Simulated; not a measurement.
```yaml
crystal:
  lattice:
    - [4.89162, 0.00000, 0.00000]
    - [0.00000, 0.00000, -4.89162]
    - [0.00000, 4.89162, 0.00000]
  atoms:
    - { symbol: Hf, position: [0.50000, 0.50000, 0.00000] }
    - { symbol: Hf, position: [0.00000, 0.50000, 0.50000] }
    - { symbol: Hf, position: [0.00000, 0.00000, 0.00000] }
    - { symbol: Hf, position: [0.50000, 0.00000, 0.50000] }
    - { symbol: N, position: [0.75000, 0.75000, 0.25000] }
    - { symbol: N, position: [0.25000, 0.75000, 0.75000] }
    - { symbol: N, position: [0.25000, 0.25000, 0.25000] }
    - { symbol: N, position: [0.75000, 0.25000, 0.75000] }
```

Space group F-43m; a cell that goes back to a database of computed crystals (as listed there, or changed since), not necessarily the ambient phase; computed without spin polarisation.

The calculation used an electronic-structure code, DFT r2SCAN, scalar-relativistic, plane waves, PAW.

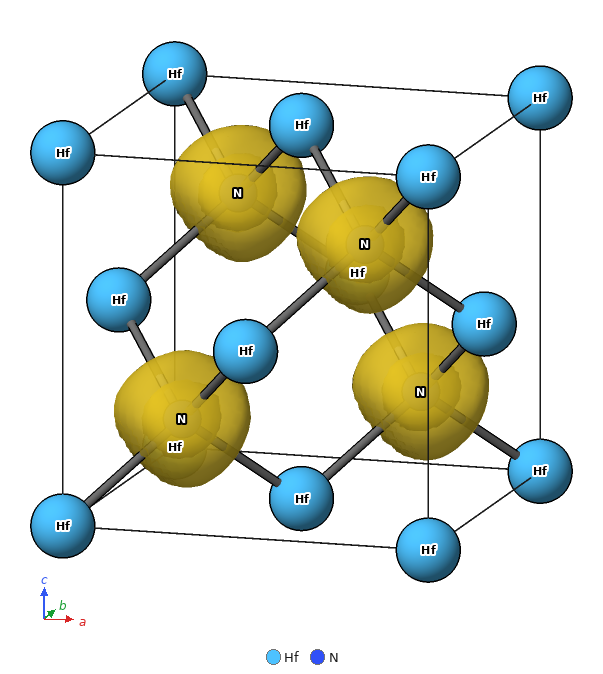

HfN. Isosurface of the electron localisation function at 0.75 (yellow), seen slightly off an axis. Core shells and regions of very low density are left out. Sticks mark near contacts.

Question: Where are the electrons localised?

Answer: At this value the surface marks out four regions wrapped around N (the valence shell of each), counted in one cell of 8 atoms. Regions shared between cells count once. Along the contacts the grid gives the following. Hf–N (2.12 Å): the ELF peaks at about 0.80 in the valence shell of N, 0.6 Å from its nucleus, and drops to about 0.20 between the two atoms: no shared electron pair shows on this line.

Run time: a run of the r2SCAN single point behind this (2 atoms in its input) took 23 s (wall time) on one thread of Intel Xeon 6975P-C (Granite Rapids), with a peak memory of 0.62 GiB. The command was `dft run input.yaml --threads 1 --pin off --max-ram 2560MiB --backend cpu --events-out ev --progress --plain --runs-dir out`. The host was shared with other jobs. The program was a development build.
